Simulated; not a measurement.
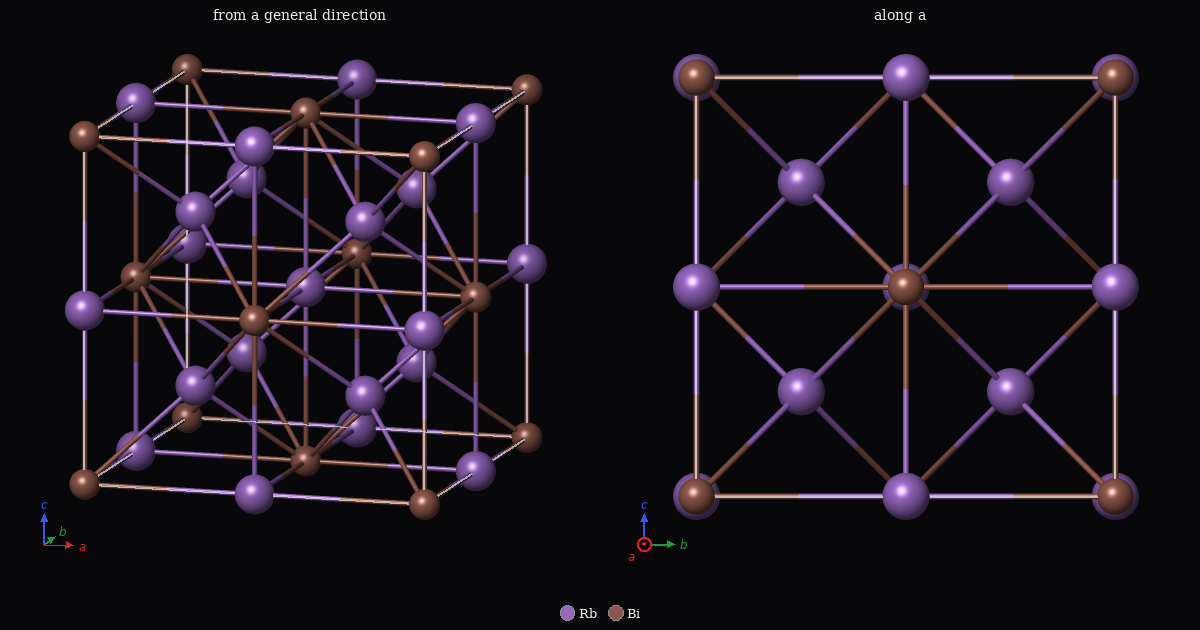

This ball-and-stick model is shown from a general direction and along the a axis. The frame is the conventional unit cell; atoms at its boundary are shown with their periodic copies.

Bonds shown: Bi–Rb up to 4.78 Å (cut-off distances).

What composition does the cell have?

Rb3Bi. The cell holds 12 Rb, 4 Bi, counting shared atoms by their share.

What are the crystal system and the lattice centring?

Face-centred cubic.

Name the space group.

Fm-3m (No. 225), with Rb on 8c, Rb on 4b and Bi on 4a.

What is the name of this structure type?

D0₃ (BiF₃ or Fe₃Al type).

How do the bonded atoms link up through the crystal?

The bonds build a three-dimensional framework.

The starting point was a structure listed in the Materials Project. The cell was then strained or its atoms displaced on purpose. It went into a calculation with the program.

Cost: the PBE single point behind this (4 atoms in its input) took 9.7 s (wall time) on one thread (processor not recorded). The program was a development build.
